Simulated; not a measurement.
Run report: Ru, geometry relaxation (part 2 of 2)

Ru (P6₃/mmc, 2 atoms in the cell); DFT PBE+D3(BJ), scalar-relativistic, plane waves, PAW, no spin polarisation; cutoff 420 eV, 18×18×10 k-mesh, Gaussian smearing of 0.1 eV. The structure derives from an entry of the Crystallography Open Database.

Geometry of the input (Å; fractional positions):
```
2.7058  0.0000  0.0000
-1.3529  2.3433  0.0000
0.0000  0.0000  4.2819
Ru 0.3333  0.6667  0.2500
Ru 0.6667  0.3333  0.7500
```

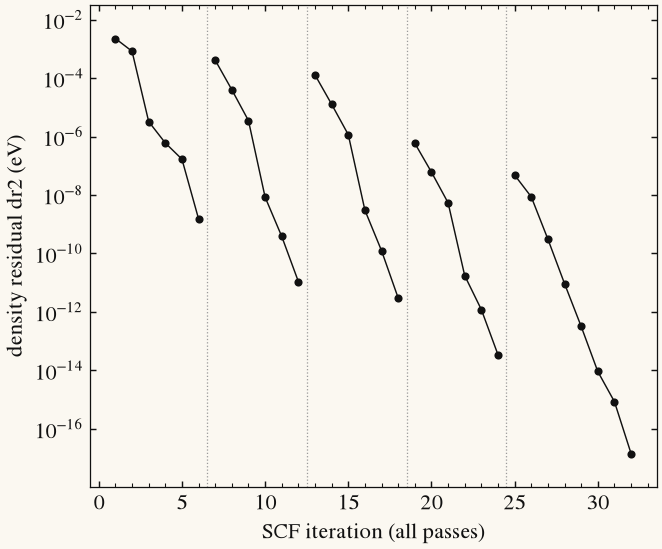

Fig. 1: Convergence of the self-consistent field: density residual dr2 against the SCF iteration. The dotted lines part the SCF passes of the relaxation: geometry steps, rejected trials and re-solves on a re-selected basis. The 5 passes take 6 to 8 iterations each, 32 in all.

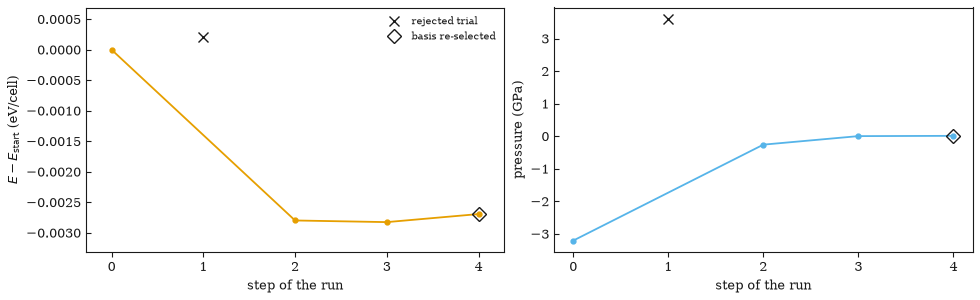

Fig. 2: Progress of the relaxation, step by step (the first geometry is step 0 here and step 1 in the log). The energy falls by 2.8 meV per cell of the calculation in 3 geometry steps. All forces vanish by symmetry, so only the cell relaxes. The pressure goes from −3.21 to 0.01 GPa. The line search rejected the trial step at point 1 (counted from 0) and went back. The atoms keep their places relative to the cell (all moves are under 0.005 Å). Cell: a = b 2.706 → 2.698 Å (−0.3 %), c 4.282 → 4.266 Å (−0.4 %). Volume −1.0 %. Distances before and after: Ru1–Ru2 2.650 → 2.641 Å, Ru1–Ru1 2.706 → 2.698 Å. The space group stays P6_3/mmc (No. 194). A last SCF at the same geometry on a re-selected plane-wave basis shifts the energy by +0.1 meV per cell of the calculation. (Atoms are counted from 1 in the order of the input.)

```
basis re-selected at this cell: Δ(F+E_penalty+E_count) = +1.325e-4 eV, ΔP = +0.008 GPa vs the last step (what re-selecting the basis moved, of the pressure what is left beyond the Pulay correction that the steps carried, after the strain that the cell walked since its last selection, with what the two solves' SCF thresholds leave and, on support functions, any second-order correction that the steps lacked; it is no measure of the basis error at this ecutwfc). This SCF's stress stands 1.38e-2 GPa from its target on what of the cell is left free (relax.cell.stress_tol is 5.00e-2 GPa) and its largest allowed force component is 5.78e-17 eV/Å (relax.f_tol is 5.00e-3 eV/Å): within both
SCF converged after 8 iterations
Free energy (F): -11758.626476 eV
Harris-Foulkes:  -11758.626476 eV  (|F-HF|=0.00e0)
Internal energy: -11758.617491 eV  (E = F + TS)
E sigma→0 (E₀):  -11758.621983 eV
Entropy (-TS):   -0.008984 eV (-4.492 meV/atom)
Fermi energy:    23.807068 eV
--- Per-component energies (eV) ---
  E_band       = -97.692146
  E_kinetic    = 1029.772233
  E_local      = -2494.845815  (includes V_loc(G=0)·N_el)
  E_nonlocal   = 685.995074
  E_hartree    = 802.014115
  E_xc         = -381.767150
  E_vxc        = -479.371236  (∫ρ·V_xc dr)
  E_paw        = -6921.441090  (= ΣΔE_a)
  E_vpaw       = -443.270229  (= ΣTr[D̂ρ^β])
  E_aug_tail   = -0.000403  (compensation charges beyond the density's cutoff)
  E_ewald      = -4477.082866
  E_disp       = -1.261589  (pairwise vdW)
  E_smearing   = -0.008984  (= −TS)
  E_closure    = -0.000000  (closes the sum)
  Σ components = -11758.626476   (vs F -11758.626476, Δ=0.00e0)
--- Forces (eV/Å), atoms counted from 1 ---
  atom   1  Ru     0.00000000    -0.00000000     0.00000000
  atom   2  Ru    -0.00000000     0.00000000    -0.00000000
  max |Σ_I F_I| component: 9.25e-18 eV/Å
--- Stress (GPa, compression-positive) ---
        0.013776       0.000000       0.000000
       -0.000000       0.013776       0.000000
        0.000000       0.000000       0.012914
  P = ⅓ Tr σ = 0.0135 GPa (0.135 kbar)
--- Band table (eV; the first three rows and the last of 222) ---
  k-point 0: bands = ["-49.3409", "-49.1263", "-19.8498", "-18.8823", "-18.8823", "-18.7058", "-18.7058", "-18.6627", "15.7692", "17.5307", "21.1759", "21.1759", "21.3628", "21.8709", "21.8709", "22.3970", "22.3970", "25.0163", "25.0163", "25.1238"]
  k-point 1: bands = ["-49.3357", "-49.1316", "-19.8221", "-18.8780", "-18.8780", "-18.7102", "-18.7102", "-18.6932", "15.8829", "17.5693", "21.1054", "21.1054", "21.3056", "21.8027", "21.8027", "22.5574", "22.5574", "24.7428", "25.0241", "25.0241"]
  k-point 2: bands = ["-49.3207", "-49.1471", "-19.7412", "-18.8656", "-18.8656", "-18.7814", "-18.7228", "-18.7228", "16.2107", "17.6732", "20.9818", "20.9818", "21.1534", "21.6251", "21.6251", "22.9418", "22.9418", "23.8154", "25.0165", "25.0165"]
  k-point 221: bands = ["-49.1097", "-49.1097", "-19.5997", "-19.5997", "-19.3272", "-19.3272", "-18.8662", "-18.8662", "19.0512", "19.0512", "19.6416", "19.6416", "21.0654", "21.0654", "22.6085", "22.6085", "25.0608", "25.0608", "32.3463", "32.3463"]
--- Relaxed structure (4 steps of the walk, 3 accepted, 1 SCFs on fresh bases) ---
  F+E_penalty+E_count = -11758.62647563 eV   max|allowed force component| = 5.782e-17 eV/Å   (the final SCF, on the basis selected at the relaxed cell)
  cell:  # Å, volume = 26.8835 Å³
    - [2.6975947772514703, 1.84946190124264e-33, 1.15591368827665e-34]
    - [-1.3487973886257352, 2.3361856062159974, -2.943366253699603e-19]
    - [1.8292212365250476e-34, -5.378417392627243e-19, 4.2658179923326776]
  atoms:
    - { symbol: Ru, position: [0.3333333333333333, 0.6666666666666666, 0.25] }
    - { symbol: Ru, position: [0.6666666666666665, 0.3333333333333333, 0.75] }
```

**Trajectory as extended XYZ (Å, eV, eV/Å), 5 frames, from step=1 to step=5**
```
2
Lattice="2.7058 0.0000 0.0000 -1.3529 2.3433 0.0000 0.0000 0.0000 4.2819" Properties=species:S:1:pos:R:3:forces:R:3 step=1 energy=-11758.62378 pressure_GPa=-3.21
Ru    0.0000    1.5622    1.0705    0.0000   0.0000   0.0000
Ru    1.3529    0.7811    3.2114    0.0000   0.0000   0.0000
2
Lattice="2.6877 0.0000 0.0000 -1.3439 2.3277 0.0000 0.0000 0.0000 4.2519" Properties=species:S:1:pos:R:3:forces:R:3 step=2 energy=-11758.62358 pressure_GPa=3.62 accepted=F
Ru    0.0000    1.5518    1.0630    0.0000   0.0000   0.0000
Ru    1.3439    0.7759    3.1889    0.0000   0.0000   0.0000
2
Lattice="2.6982 0.0000 0.0000 -1.3491 2.3367 0.0000 0.0000 0.0000 4.2673" Properties=species:S:1:pos:R:3:forces:R:3 step=3 energy=-11758.62658 pressure_GPa=-0.26
Ru    0.0000    1.5578    1.0668    0.0000   0.0000   0.0000
Ru    1.3491    0.7789    3.2005    0.0000   0.0000   0.0000
2
Lattice="2.6976 0.0000 0.0000 -1.3488 2.3362 0.0000 0.0000 0.0000 4.2658" Properties=species:S:1:pos:R:3:forces:R:3 step=4 energy=-11758.62661 pressure_GPa=0.01
Ru    0.0000    1.5575    1.0665    0.0000   0.0000   0.0000
Ru    1.3488    0.7787    3.1994    0.0000   0.0000   0.0000
2
Lattice="2.6976 0.0000 0.0000 -1.3488 2.3362 0.0000 0.0000 0.0000 4.2658" Properties=species:S:1:pos:R:3:forces:R:3 step=5 energy=-11758.62648 pressure_GPa=0.01
Ru    0.0000    1.5575    1.0665    0.0000   0.0000   0.0000
Ru    1.3488    0.7787    3.1994    0.0000   0.0000   0.0000
```

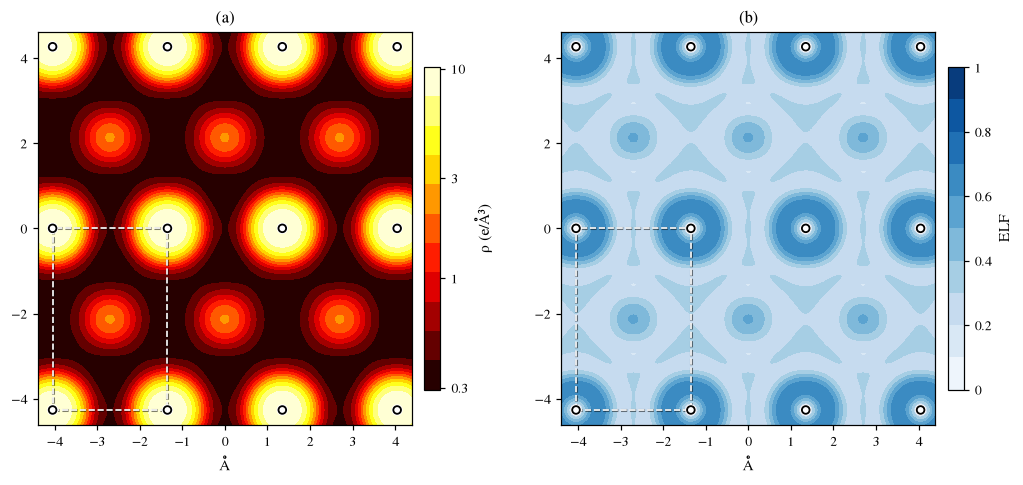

Fig. 3: (a) valence pseudo-density; (b) electron localisation function on the (010) plane of the conventional cell. Circles mark the nuclei in the plane (Ru). The plane passes through Ru nuclei. Ru–Ru (2.70 Å): the density is about 0.39 e/Å³ at the midpoint; the ELF is about 0.30 at the midpoint (no localised pair between them). Away from the nuclei the density in this plane falls to 0.29 e/Å³ at its lowest. The strong features right at Ru lie inside the PAW spheres (semicore, d or f shells) and say nothing about bonding. In a PAW calculation such maps are meaningful between the atoms, not at the nuclei.

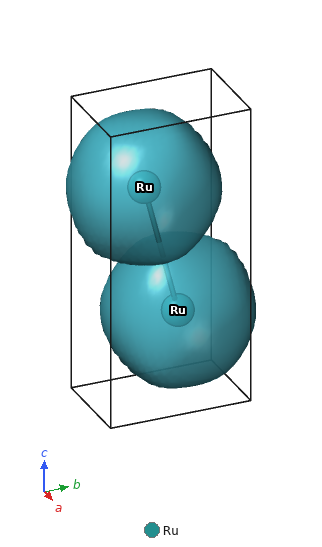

Fig. 4: Isosurface of the valence pseudo-density at 0.5 e/Å³ (cyan), seen slightly off an axis. Sticks mark near contacts. The outline is the cell set on symmetry axes. At this value the density breaks into separate islands; it holds about 85 % of the electrons treated as valence (semicore included). It is pinched off along the Ru–Ru (2.64 Å) and Ru–Ru (2.70 Å) contacts. On the grid the lowest density along these lines, outside the cores, is 0.43 e/Å³ (Ru–Ru, 2.64 Å) and 0.39 e/Å³ (Ru–Ru, 2.70 Å).

Cost: a run of the PBE+D3(BJ) cell relaxation behind this (2 atoms in its input) took 15 s (wall time) on 2 threads of Intel Xeon Platinum 8259CL (Skylake/Cascade Lake), with a peak memory of 0.47 GiB. Command: `dft run input.yaml --threads 2 --pin off --max-ram 5120MiB --backend cpu --events-out ev --progress --plain --runs-dir out`. The host was shared, and the program was a development build.
